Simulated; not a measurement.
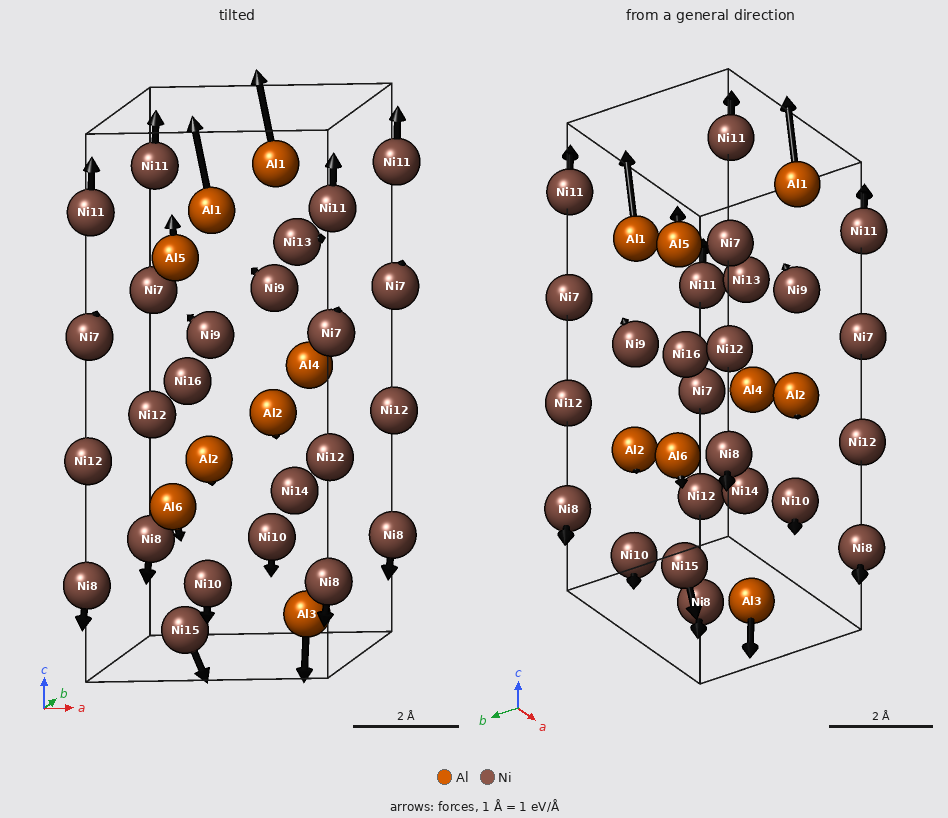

This spheres-only model is shown slightly off an axis and from a general direction. Lines trace the edges of the simulation cell. The arrows are the computed forces on the atoms.

System: Al3Ni5. Calculation details: unnamed code, DFT PBEsol, scalar-relativistic, plane waves, PAW; plane-wave cutoff 420 eV, an 8×10×4 grid in reciprocal space, Gaussian smearing of 0.15 eV, no spin polarisation (a spin-restricted run, not always the ground state).

> Are the forces small enough to call this converged?

No. The atoms still feel forces of up to about 1.5 eV/Å, far above a usual threshold of 0.01 to 0.03 eV/Å.

> On which atom is the force largest?

Al1, about 1.5 eV/Å.

It goes back to a structure listed in the Materials Project. The crystal was then opened or pressed together across a cut. It was run through an electronic-structure code as a DFT input.

Run time: the PBEsol single point behind this (16 atoms in its input) needed 2.2 min (wall time) on 2 threads of Intel Xeon Platinum 8259CL (Skylake/Cascade Lake), with a peak memory of 1.8 GiB. The host was shared, so the time is rough. The program was a development build.
